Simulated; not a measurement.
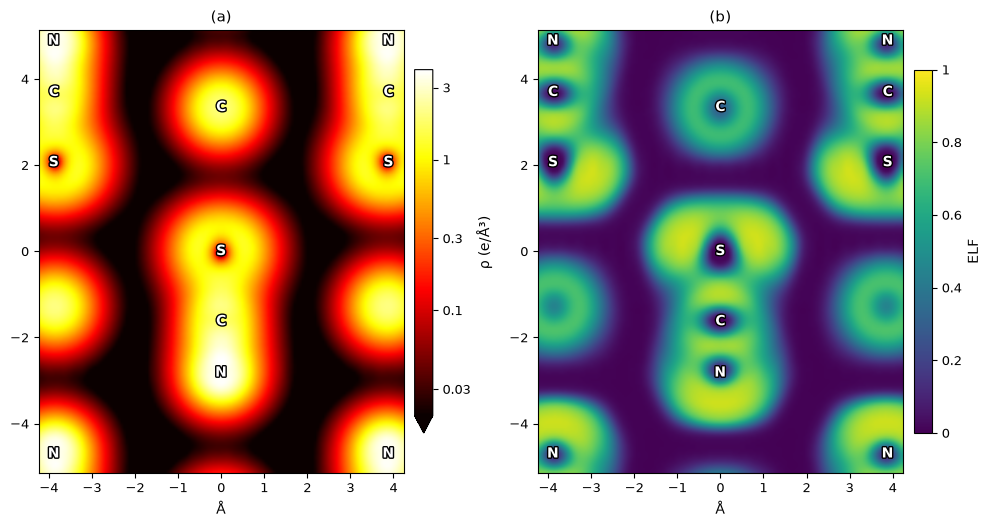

Figure. KCSN. (a) valence electron density; (b) electron localisation function on the (11̄0) plane of the conventional cell.

Space group Pbcm; a cell that goes back to a database of computed crystals (as listed there, or changed since), not necessarily the ambient phase; not relaxed (largest force 0.5 eV/Å).

Computed with DFT, PBE, plane-wave PAW, default files, scalar-relativistic.

Core electrons are frozen (PAW), and the valence fields are smoothed inside the atomic spheres.

> Interpret the plot.

Atoms in the plane: C, S and N. Atoms just off the plane (C, 0.3 Å away) can leave unmarked features too. C–N (1.19 Å): the density is about 3.3 e/Å³ at the midpoint; the ELF peaks at about 0.85 between the atoms. C–S (1.63 Å): the density is about 1.6 e/Å³ at the midpoint; the ELF peaks at about 0.90 between the atoms. Between the atoms the lowest density in this plane is 0.006 e/Å³.

> Metal or insulator at this level of theory?

It is gapped, with a Kohn–Sham gap of 4.1 eV at the computed k-points, an upper bound to the gap of this method.

Timing: the run behind this (16 atoms in its input) took 48 s (wall time) on one thread of Intel Xeon Platinum 8259CL (Skylake/Cascade Lake). Command: `dft run input.yaml --threads 1 --pin off --max-ram 2560MiB --backend cpu --events-out ev --progress --plain --runs-dir out`. The host was shared, so the time is rough. The program was a development build.
